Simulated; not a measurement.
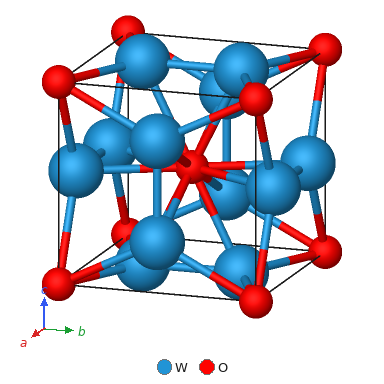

System: W₃O, space group Pm-3n (No. 223). The picture shows the cell.

Starting cell:
```yaml
crystal:
  lattice:
    - [4.83135, 0.00000, 0.00000]
    - [0.00000, 4.83135, 0.00000]
    - [0.00000, 0.00000, 4.83135]
  atoms:
    - { symbol: W, position: [0.50000, 0.75000, 0.00000] }
    - { symbol: W, position: [0.00000, 0.50000, 0.75000] }
    - { symbol: W, position: [0.25000, 0.00000, 0.50000] }
    - { symbol: W, position: [0.50000, 0.25000, 0.00000] }
    - { symbol: W, position: [0.00000, 0.50000, 0.25000] }
    - { symbol: W, position: [0.75000, 0.00000, 0.50000] }
    - { symbol: O, position: [0.50000, 0.50000, 0.50000] }
    - { symbol: O, position: [0.00000, 0.00000, 0.00000] }
```

Displacement pattern for amplitude 1 (x, y, z for each atom, in the order of the cell):
| atom | x | y | z |
| --- | --- | --- | --- |
| W1 | −0.02 | 0.00 | 0.00 |
| W2 | 0.02 | −0.02 | 0.00 |
| W3 | 0.00 | 0.02 | 0.00 |
| W4 | −0.02 | 0.00 | 0.00 |
| W5 | 0.02 | −0.02 | 0.00 |
| W6 | 0.00 | 0.02 | 0.00 |
| O7 | −0.71 | −0.71 | 0.00 |
| O8 | 0.71 | 0.71 | 0.00 |

Computed with an electronic-structure code: a normal mode of the cell frozen into a crystal at growing amplitude, by plane-wave density functional theory with PAW datasets, free energies less that of the undisturbed cell; scalar-relativistic. Level: PBEsol, no spin polarisation.

wave cutoff 420 eV; k mesh 8×8×8; occupations Gaussian; smearing width 0.15 eV; k shift (0, 0, 0) (mesh steps); start relaxed.

The points at mode amplitude −0.195, −0.065, 0.13 and 0.26 follow from computed ones by symmetry.

What does the calculation give for the energy change and force along the mode against mode amplitude? The mode amplitude takes the values −0.2600, −0.1950, −0.1300, −0.0650, 0.0000, 0.0325, 0.0650, 0.0975, 0.1300, 0.1625, 0.1950, 0.2275, 0.2600 Å.

The energy falls on both sides, so the starting structure is a maximum along this path and is unstable to this distortion. The energy change is −345.1 meV/cell at mode amplitude −0.2600 Å and −345.1 meV/cell at 0.2600 Å; the lowest computed point is at mode amplitude −0.2600 Å (−345.1 meV/cell), at the edge of the range, so the minimum may lie beyond it; the curve passes over a maximum at 0.0000 Å (0.0 meV/cell). The force along the mode rises from −2.55 eV/Å at mode amplitude −0.2600 Å to 2.55 eV/Å at 0.2600 Å, and changes sign near 0.000 Å. The harmonic force constant k (E = k x²/2 near the start) is −10.5 eV/Å². The phonon wavenumber is −297 cm⁻¹.

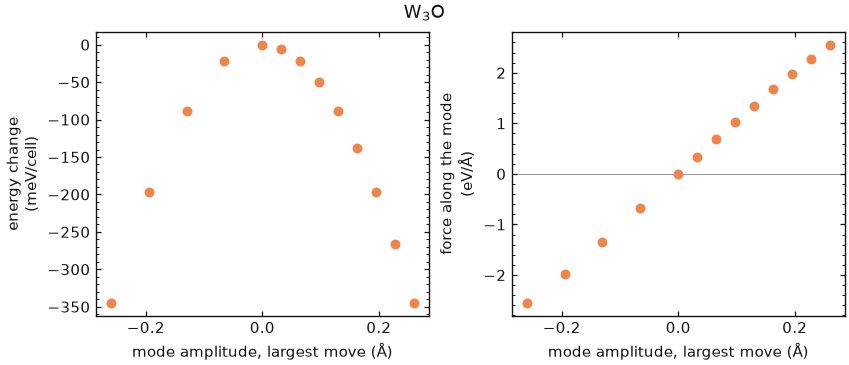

Note: no spin polarisation, a magnetic state may lie lower.

Cost: 9 of the runs behind this (PBEsol single point; inputs of 8 atoms) took 25 to 34 s of wall time each (median 25 s), on 2 threads of Intel Xeon at 2.5 GHz (Skylake/Cascade Lake) or Intel Xeon at 2.7 GHz. Launch command: `dft run input.yaml --threads 2 --pin off --max-ram 5120MiB --backend cpu --events-out ev --progress --plain --runs-dir out`. The hosts were shared with other jobs. The program was a development build.
